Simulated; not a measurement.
Geometry relaxation, with input and output: Ga$_{19}$P$_{18}$ (charge +1) (part 1 of 3)

System: Ga$_{19}$P$_{18}$ (defect cell, 37 atoms in the cell, total charge +1).
Method: DFT PBE, scalar-relativistic, plane waves, PAW, no spin polarisation.

The structure derives from a Materials Project entry. It belongs to a series of runs on one base structure; here: Ga interstitial, charge +1, atoms relaxed at the host's cell. Figures and captions count atoms from 1; the log counts them from 0 in places.

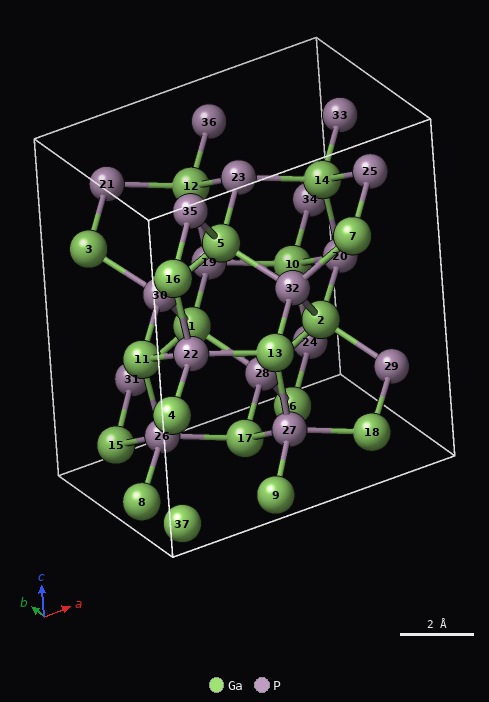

The input geometry (ball-and-stick view of the cell of the calculation, seen slightly off an axis; atoms are numbered from 1 in the order of the input). An atom can appear more than once, as a periodic image.

**The input**
```yaml
crystal:
  lattice:
    - [-5.8216461943, 3.3611289974, 6.3938254169]
    - [0.0, -6.7222579948, 6.3938254169]
    - [5.8216461943, 3.3611289974, 6.3938254169]
  atoms:
    - { symbol: Ga, position: [0.3936650431, 0.7184516899, 0.3938686681] }
    - { symbol: Ga, position: [0.718640589, 0.3934610551, 0.3939935728] }
    - { symbol: Ga, position: [0.0566294795, 0.7222316357, 0.7228371724] }
    - { symbol: Ga, position: [0.0534327099, 0.0532754593, 0.3923231654] }
    - { symbol: Ga, position: [0.3936948818, 0.3933839797, 0.7190191835] }
    - { symbol: Ga, position: [0.7225628549, 0.7223081521, 0.0568968524] }
    - { symbol: Ga, position: [0.7225531878, 0.0563727164, 0.7229372209] }
    - { symbol: Ga, position: [0.0535096002, 0.3913632739, 0.053912358] }
    - { symbol: Ga, position: [0.3918170395, 0.0532974599, 0.0538821258] }
    - { symbol: Ga, position: [0.7782097137, 0.777898747, 0.4468252991] }
    - { symbol: Ga, position: [0.1101163508, 0.445833685, 0.4463040204] }
    - { symbol: Ga, position: [0.4466086542, 0.7779261415, 0.7784598865] }
    - { symbol: Ga, position: [0.446076031, 0.1098631279, 0.4464651683] }
    - { symbol: Ga, position: [0.778302918, 0.4462214111, 0.7785390469] }
    - { symbol: Ga, position: [0.1164785278, 0.760299065, 0.1139650786] }
    - { symbol: Ga, position: [0.1130722751, 0.111929461, 0.7664301047] }
    - { symbol: Ga, position: [0.4459980538, 0.4458525326, 0.1104082153] }
    - { symbol: Ga, position: [0.7631827134, 0.1171499696, 0.1130683278] }
    - { symbol: P, position: [0.515443856, 0.8469260105, 0.5156732763] }
    - { symbol: P, position: [0.847283994, 0.5151390632, 0.5157447267] }
    - { symbol: P, position: [0.1832585233, 0.848950217, 0.8474553465] }
    - { symbol: P, position: [0.1828836076, 0.1825879333, 0.5042999094] }
    - { symbol: P, position: [0.5155024831, 0.5151288954, 0.8475350311] }
    - { symbol: P, position: [0.8461663446, 0.8479251791, 0.179960184] }
    - { symbol: P, position: [0.8471222526, 0.182270683, 0.8462960897] }
    - { symbol: P, position: [0.1828080346, 0.5038585412, 0.1830794575] }
    - { symbol: P, position: [0.5038744212, 0.1826399779, 0.1832474698] }
    - { symbol: P, position: [0.5698889458, 0.569698889, 0.2364335904] }
    - { symbol: P, position: [0.8943359404, 0.2395408564, 0.2394087925] }
    - { symbol: P, position: [0.2362047866, 0.5696780805, 0.5701855976] }
    - { symbol: P, position: [0.2393454836, 0.8930301378, 0.2409771515] }
    - { symbol: P, position: [0.5699507525, 0.2359632058, 0.5702873653] }
    - { symbol: P, position: [0.9025281732, 0.5716555939, 0.9028630838] }
    - { symbol: P, position: [0.9023790389, 0.9021612884, 0.5723562361] }
    - { symbol: P, position: [0.2363570371, 0.2376924309, 0.8985664909] }
    - { symbol: P, position: [0.5718949769, 0.9022280918, 0.9028135195] }
    - { symbol: Ga, position: [0.0648262557, 0.0609372647, 0.0658322906] }
  host:
    lattice:
      - [3.8810974629, 0.0, 0.0]
      - [-1.9405487314, 3.3611289974, 0.0]
      - [0.0, 0.0, 6.3938254169]
    atoms:
      - { symbol: Ga, position: [0.6666666667, 0.3333333333, 0.4999503397] }
      - { symbol: Ga, position: [0.3333333333, 0.6666666667, -4.96603e-05] }
      - { symbol: P, position: [0.6666666667, 0.3333333333, 0.8740496603] }
      - { symbol: P, position: [0.3333333333, 0.6666666667, 0.3740496603] }
total_charge: 1
basis:
  ecutwfc: 420
  xc_grid: 2
kpoints:
  mp_grid: { grid: [2, 2, 2], shift: [0.5, 0.5, 0.5] }
hamiltonian:
  xc: pbe
scf:
  occupations: { method: gaussian, width: 0.01 }
output:
  forces: true
  stress: false
  eigenvalues: true
  charged_corrections:
    defect_position: [0.05952381, 0.05952381, 0.05952381]
    epsilon: [[12.1748, 0.0, 0.0], [0.0, 12.1748, 0.0], [0.0, 0.0, 12.9625]]
  write_density: true
  write_potential: true
  elf: true
  volumetric_format: npy
relax:
  adjacent_minimum: "off"
  f_tol: 0.025
  max_steps: 45
```

Command:
```bash
dft run input.yaml --threads 4 --pin off --max-ram 10240MiB --backend cpu --events-out ev --progress --plain --runs-dir out
```

**Output**
```
Engine: dft, x86_64-unknown-linux-gnu
Pseudopotentials: kind: paw
Pseudopotential: Ga, paw, valence charge 13, recommended cutoff 420 eV (normal), Ga.paw
Pseudopotential: P, paw, valence charge 5, recommended cutoff 420 eV (normal), P.paw
Functional definition: PBE
  parameter kappa = 0.804
  parameter beta = 0.06672455060314922
  exchange = pbe_x(kappa = kappa, mu = beta*pi^2/3)
  correlation = pbe_c(beta = beta)
Crystal: 37 atoms, lattice volume = 750.660 Å³
Basis set: ecut = 420 eV, 14733 PW (Γ), exchange–correlation on 128×128×128 points (8 copies of the dense FFT grid, shifted against one another)
Bands: 205, of which v1, the nominal top of the filled ones, is band 168 counted from 1 (167 counted from 0)
Symmetry: 1 space group operations
Space group: P1 (ITA 1), of the structure as read, at distance tolerance 9.1e-5 Å
k-points: 4 of 8 (time reversal used)
Non-local potential: Ga, projectors of the file, l = 0: 2, l = 1: 2, l = 2: 3, l = 3: 1
Non-local potential: P, projectors of the file, l = 0: 2, l = 1: 2, l = 2: 2
PAW form: soft (Blöchl's): semilocal exchange-correlation on the pseudo side does not see the compensation charge
PAW one-centre angular grid: Ga, 590 points (default); XC on 64 Gauss nodes
PAW one-centre angular grid: P, 110 points (default); XC on 64 Gauss nodes
Initial density: superposition of atomic densities (neutral atoms scaled as one to the charged cell's electrons: chi_scale 0, normalization atom), corrected by the library's trained network
Initial wavefunctions: pseudopotential atomic-orbital guess
Functional: x = pbe(κ = 0.804, μ = 0.2195149727645171), c = pbe(β = 0.06672455060314922)
SCF iter   1: F=—  HF=-85500.512723 eV  |F-HF|=—  |Δ(HF+E_count)|=         —  Δρ=1.11e-2  dr2=6.84e-1  ethr=1.77e-3  ⟨swp⟩=7.2  Hψ=3413  notcnv=0  defer=2
preconditioner: auto → Resta (q_TF=auto, 2.386 Å⁻¹)  ε∞=4.1  [insulator: Δε(μ)=1.489 eV  Ē_g=14.127 eV  σ=0.010 eV  W_gap=1.00  n_scr=196 (ndim 8)  ℏωp=24.8 eV  f_vac=0.024  D(μ)=0.00/eV (n_scr^D=0)  ε∞_Penn≈4.1]
SCF iter   2: F=—  HF=-85500.245087 eV  |F-HF|=—  |Δ(HF+E_count)|=   2.68e-1  Δρ=2.18e-3  dr2=3.60e-2  ethr=2.04e-4  ⟨swp⟩=2.2  Hψ=1638  notcnv=0  defer=127
SCF iter   3: F=—  HF=-85500.209161 eV  |F-HF|=—  |Δ(HF+E_count)|=   3.59e-2  Δρ=1.72e-3  dr2=2.14e-2  ethr=1.07e-5  ⟨swp⟩=3.0  Hψ=1406  notcnv=0  defer=127
SCF iter   4: F=—  HF=-85500.204325 eV  |F-HF|=—  |Δ(HF+E_count)|=   4.84e-3  Δρ=3.59e-4  dr2=7.58e-4  ethr=6.36e-6  ⟨swp⟩=2.0  Hψ=1386  notcnv=0  defer=127
SCF iter   5: F=—  HF=-85500.206308 eV  |F-HF|=—  |Δ(HF+E_count)|=   1.98e-3  Δρ=1.09e-4  dr2=1.00e-4  ethr=2.26e-7  ⟨swp⟩=2.0  Hψ=1386  notcnv=0  defer=127
SCF iter   6: F=-85500.206315 eV  HF=-85500.206319 eV  |F-HF|=3.48e-6  |Δ(HF+E_count)|=   1.11e-5  Δρ=3.29e-5  dr2=1.28e-5  ethr=4.65e-9  ⟨swp⟩=18.8  Hψ=8845  notcnv=0
SCF 1 converged in 6 iterations: F = -85500.206315 eV  dr2 = 1.28e-5
  greatest PAW one-centre occupation: 0.995 electrons in one spin orbital (limit 2), on the Ga atom at site 36 (counted from 0), in its partial waves of l = 2
relax step   1: F+E_penalty+E_count = -85500.20631541 eV  Δ(F+E_penalty+E_count) = +0.000e0 eV  max|allowed force component| = 3.538e-1 eV/Å  Δτ_max = 0.0000 Å  (6 SCF iters, dr2 threshold 1.56e-5 eV, accepted)
Initial density: handed on by an earlier stage of this run
Initial wavefunctions: those handed on with the density
iter 1 solved again at ethr=2.14e-6 eV; its pass at ethr=3.10e-3 eV (dr2=7.19e-3 eV) is discarded
SCF iter   1: F=—  HF=-85500.245368 eV  |F-HF|=—  |Δ(HF+E_count)|=         —  Δρ=1.48e-3  dr2=7.56e-3  ethr=2.14e-6  ⟨swp⟩=3.0  Hψ=2443  notcnv=0  defer=123
preconditioner: auto → Resta (q_TF=auto, 2.386 Å⁻¹)  ε∞=4.2  [insulator: Δε(μ)=1.456 eV  Ē_g=13.813 eV  σ=0.010 eV  W_gap=1.00  n_scr=196 (ndim 8)  ℏωp=24.8 eV  f_vac=0.026  D(μ)=0.00/eV (n_scr^D=0)  ε∞_Penn≈4.2]
SCF iter   2: F=—  HF=-85500.244235 eV  |F-HF|=—  |Δ(HF+E_count)|=   1.13e-3  Δρ=7.45e-4  dr2=1.84e-3  ethr=2.14e-6  ⟨swp⟩=2.2  Hψ=986  notcnv=0  defer=123
SCF iter   3: F=—  HF=-85500.244145 eV  |F-HF|=—  |Δ(HF+E_count)|=   9.02e-5  Δρ=9.93e-5  dr2=7.82e-5  ethr=5.47e-7  ⟨swp⟩=2.0  Hψ=1391  notcnv=0  defer=123
SCF iter   4: F=—  HF=-85500.244155 eV  |F-HF|=—  |Δ(HF+E_count)|=   1.03e-5  Δρ=4.90e-5  dr2=1.83e-5  ethr=2.33e-8  ⟨swp⟩=3.0  Hψ=1373  notcnv=0  defer=123
SCF iter   5: F=-85500.244145 eV  HF=-85500.244145 eV  |F-HF|=1.60e-7  |Δ(HF+E_count)|=   9.86e-6  Δρ=1.51e-5  dr2=1.84e-6  ethr=2.33e-9  ⟨swp⟩=19.0  Hψ=8703  notcnv=0
SCF 2 converged in 5 iterations: F = -85500.244145 eV  dr2 = 1.84e-6
relax step   2: F+E_penalty+E_count = -85500.24414506 eV  Δ(F+E_penalty+E_count) = -3.783e-2 eV  max|allowed force component| = 1.239e-1 eV/Å  Δτ_max = 0.0255 Å  (5 SCF iters, dr2 threshold 7.83e-6 eV, accepted)
SCF iter   1: F=—  HF=-85500.249245 eV  |F-HF|=—  |Δ(HF+E_count)|=         —  Δρ=9.54e-4  dr2=2.39e-3  ethr=7.84e-6  ⟨swp⟩=4.0  Hψ=1866  notcnv=0  defer=123
preconditioner: auto → Resta (q_TF=auto, 2.386 Å⁻¹)  ε∞=4.2  [insulator: Δε(μ)=1.452 eV  Ē_g=13.811 eV  σ=0.010 eV  W_gap=1.00  n_scr=196 (ndim 8)  ℏωp=24.8 eV  f_vac=0.026  D(μ)=0.00/eV (n_scr^D=0)  ε∞_Penn≈4.2]
SCF iter   2: F=—  HF=-85500.248860 eV  |F-HF|=—  |Δ(HF+E_count)|=   3.85e-4  Δρ=4.65e-4  dr2=5.07e-4  ethr=7.13e-7  ⟨swp⟩=2.0  Hψ=1611  notcnv=0  defer=123
SCF iter   3: F=—  HF=-85500.249315 eV  |F-HF|=—  |Δ(HF+E_count)|=   4.55e-4  Δρ=5.35e-5  dr2=1.57e-5  ethr=1.51e-7  ⟨swp⟩=2.0  Hψ=1369  notcnv=0  defer=123
SCF iter   4: F=—  HF=-85500.249323 eV  |F-HF|=—  |Δ(HF+E_count)|=   7.77e-6  Δρ=2.34e-5  dr2=3.93e-6  ethr=4.68e-9  ⟨swp⟩=3.0  Hψ=1373  notcnv=0  defer=123
SCF iter   5: F=-85500.249320 eV  HF=-85500.249320 eV  |F-HF|=1.92e-7  |Δ(HF+E_count)|=   2.85e-6  Δρ=6.52e-6  dr2=2.94e-7  ethr=2.86e-10  ⟨swp⟩=17.5  Hψ=7536  notcnv=0
SCF 3 converged in 5 iterations: F = -85500.249320 eV  dr2 = 2.94e-7
relax step   3: F+E_penalty+E_count = -85500.24932000 eV  Δ(F+E_penalty+E_count) = -5.175e-3 eV  max|allowed force component| = 9.090e-3 eV/Å  Δτ_max = 0.0184 Å  (5 SCF iters, dr2 threshold 9.60e-7 eV, accepted)
iter 1 solved again at ethr=8.79e-11 eV; its pass at ethr=3.10e-3 eV (dr2=2.95e-7 eV) is discarded
SCF iter   1: F=—  HF=-85500.249310 eV  |F-HF|=—  |Δ(HF+E_count)|=         —  Δρ=6.53e-6  dr2=2.96e-7  ethr=8.79e-11  ⟨swp⟩=1.0  Hψ=1920  notcnv=0
preconditioner: auto → Resta (q_TF=auto, 2.386 Å⁻¹)  ε∞=4.2  [insulator: Δε(μ)=1.453 eV  Ē_g=13.810 eV  σ=0.010 eV  W_gap=1.00  n_scr=196 (ndim 8)  ℏωp=24.8 eV  f_vac=0.026  D(μ)=0.00/eV (n_scr^D=0)  ε∞_Penn≈4.2]
SCF iter   2: F=-85500.249320 eV  HF=-85500.249320 eV  |F-HF|=5.44e-8  |Δ(HF+E_count)|=   1.03e-5  Δρ=3.24e-6  dr2=8.48e-8  ethr=2.98e-11  ⟨swp⟩=7.0  Hψ=5304  notcnv=0
SCF 4 converged in 2 iterations: F = -85500.249320 eV  dr2 = 8.48e-8
relax step   4: F+E_penalty+E_count = -85500.24932023 eV  Δ(F+E_penalty+E_count) = -2.265e-7 eV  max|allowed force component| = 9.095e-3 eV/Å  Δτ_max = 0.0000 Å  (2 SCF iters, accepted)
```

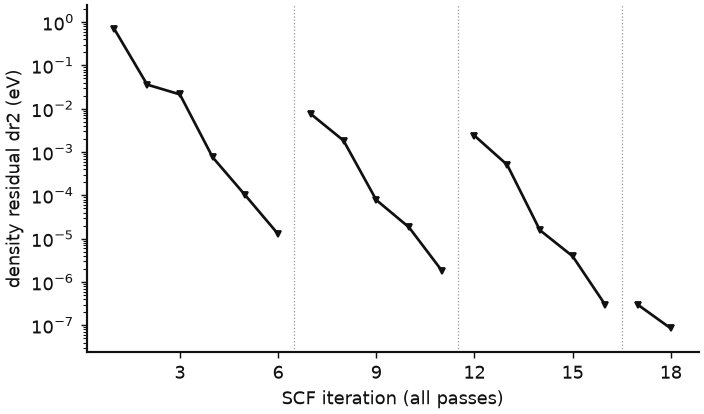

Convergence of the self-consistent field: density residual dr2 against the SCF iteration. The dotted lines part the SCF passes of the relaxation: geometry steps, rejected trials and re-solves on a re-selected basis. The passes take 6, 5, 5 and 2 iterations.

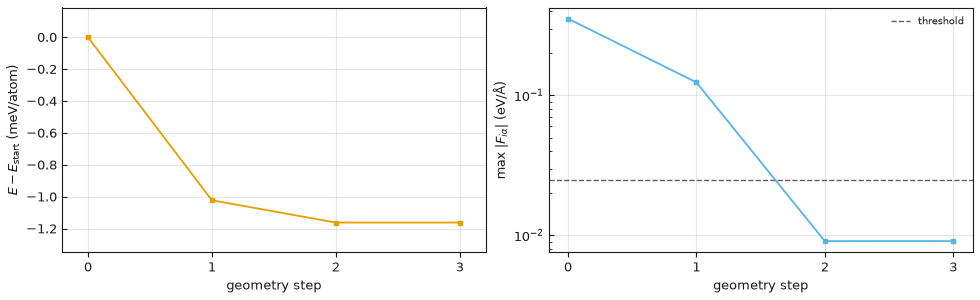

Progress of the relaxation, step by step (the first geometry is step 0 here and step 1 in the log).

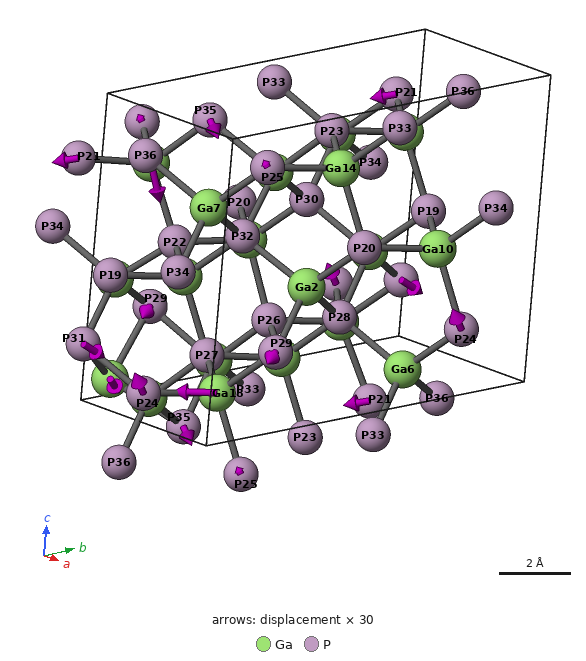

The starting structure with the displacements as pink arrows, magnified 30 times (ball-and-stick view of the cell of the calculation, with bonded neighbours outside it, seen slightly off an axis). Over 3 geometry steps the energy falls by 1.2 meV per atom. The largest force component goes from 0.35 to 0.0091 eV/Å. The atom that moves furthest is Ga18 (0.043 Å). Largest moves by element: Ga 0.043 Å, P 0.032 Å. The lattice vectors keep their values. Among the contacts that change: Ga16–P22 2.366 → 2.324 Å, Ga16–P21 2.386 → 2.422 Å, Ga1–P31 2.364 → 2.396 Å, Ga15–P24 2.453 → 2.422 Å. (Atoms are counted from 1 in the order of the input.)

```
SCF converged after 2 iterations
Free energy (F): -85500.249320 eV
Harris-Foulkes:  -85500.249320 eV  (|F-HF|=5.44e-8)
Internal energy: -85500.249320 eV  (E = F + TS)
E sigma→0 (E₀):  -85500.249320 eV
Fermi energy:    7.802014 eV
--- Per-component energies (eV) ---
  E_band       = -1112.654415
  E_kinetic    = 3449.761680
  E_local      = -42110.925472  (includes V_loc(G=0)·N_el)
  E_nonlocal   = 8677.881566
  E_hartree    = 19501.705225
  E_xc         = -2411.042934
  E_vxc        = -2184.435471  (∫ρ·V_xc dr)
  E_paw        = -48035.976834  (= ΣΔE_a)
  E_vpaw       = -7948.347946  (= ΣTr[D̂ρ^β])
  E_aug_tail   = -0.001987  (compensation charges beyond the density's cutoff)
  E_ewald      = -24571.650564
  E_smearing   = -0.000000  (= −TS)
  E_closure    = 0.000000  (closes the sum)
  E_deformation_potential = 13.473363  (in the stress; not in F)
  Σ components = -85500.249320   (vs F -85500.249320, Δ=0.00e0)
```

The PBE relaxation behind this (37 atoms in its input) took 2 min on 4 threads of AMD EPYC 7R43 (Zen 3), with a peak memory of 2.9 GiB. The machine was shared, so the time is rough. The program was a development build.
